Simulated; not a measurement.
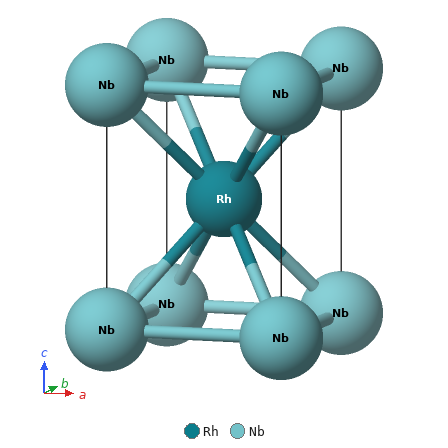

System: NbRh, space group P4/mmm (No. 123). The picture shows the conventional cell.

Structure:
```cif
data_structure
_symmetry_space_group_name_H-M 'P 1'
_symmetry_Int_Tables_number 1
_cell_length_a 2.8420
_cell_length_b 2.8420
_cell_length_c 3.8090
_cell_angle_alpha 90.000
_cell_angle_beta 90.000
_cell_angle_gamma 90.000
_cell_volume 30.77
loop_
_atom_site_label
_atom_site_type_symbol
_atom_site_fract_x
_atom_site_fract_y
_atom_site_fract_z
_atom_site_occupancy
Rh1 Rh 0.50000 0.50000 0.50000 1
Nb1 Nb 0.00000 0.00000 0.00000 1
```

Method: plane-wave DFT, no spin polarisation; energies at scaled volumes of the given cell, shape and fractions fixed, counted from the fit's minimum, third-order Birch-Murnaghan fit. Level: r2SCAN.

k mesh 9×9×7; occupations Fermi–Dirac; smearing width 0.05 eV; potentials built-in PAW; wave cutoff 500 eV; density cutoff 2000 eV.

Describe the result: the energy and pressure against volume. The volume takes the values 14.46, 14.77, 15.07, 15.38, 15.69, 16.00, 16.31 Å³/atom.

A third-order Birch–Murnaghan fit gives V0 = 15.61 Å³/atom, B0 = 235 GPa and B′ = 4.4. The energy is 71.92 meV/atom at volume 14.46 Å³/atom and 20.84 meV/atom at 16.31 Å³/atom; the lowest computed point is at volume 15.69 Å³/atom (0.27 meV/atom), and no other minimum shows. The pressure falls from 21.39 GPa at volume 14.46 Å³/atom to −9.28 GPa at 16.31 Å³/atom, and changes sign near 15.62 Å³/atom.

```tsv
volume (Å³/atom)	energy (meV/atom)	pressure (GPa)
14.46	71.92	21.39
14.77	37.26	14.83
15.07	14.54	8.93
15.38	2.58	3.63
15.69	0.27	-1.14
16.00	6.66	-5.43
16.31	20.84	-9.28
```

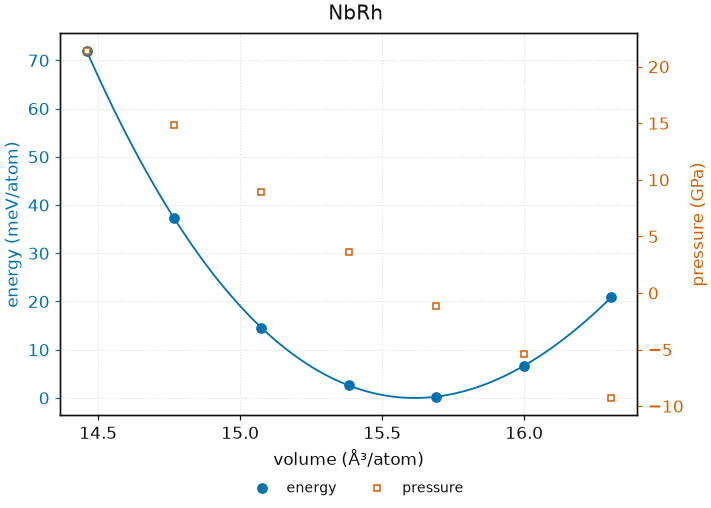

Keep in mind: the atomic fractions, and in a volume scan the shape, are frozen while scaling, which makes layered, chain and framework solids too stiff.

Run time: the r2SCAN equation of state behind this (2 atoms in its input) took 27 s (wall time) on 2 threads of AMD EPYC (Zen 3). The host was shared, and the program was a development build.
